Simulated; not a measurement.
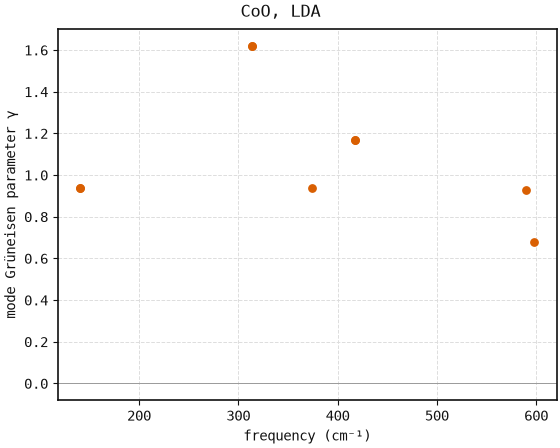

**Figure.** Mode Grüneisen parameters against frequency for CoO, space group P6_3mc (No. 186).

They run from 0.68 to 1.62; none is negative, so every mode shown stiffens under compression.

Computed with an electronic-structure code: mode Grüneisen parameters, minus d ln(frequency) over d ln(volume), from cells at 0.98 and 1.02 times the rest volume with shape and atoms relaxed, modes matched by rank; plane waves with PAW datasets, Γ-centred k mesh. Level: LDA, collinear spin. The state reached is antiferromagnetic.

wave cutoff 420 eV; k mesh 18×18×8; occupations Gaussian; smearing width 0.2 eV; phonon method linear response; q mesh 1×1×1.

The given structure:
```
CELL_PARAMETERS angstrom
2.65349 0.00000 0.00000
-1.32674 2.29799 0.00000
0.00000 0.00000 5.90368
ATOMIC_POSITIONS crystal
Co 0.00000 0.00000 0.03361
Co 0.33333 0.66667 0.53361
O 0.00000 0.00000 0.34139
O 0.33333 0.66667 0.84139
```

Note: another magnetic order may lie lower; metal sensitive to the k mesh.

Time and hardware: 5 of the runs behind this needed 85 s to 5.6 min of wall time each (median 1.7 min), on 2 threads of AMD EPYC 9R45 (Zen 5). The hosts were shared, so the times are rough. The program was a development build.
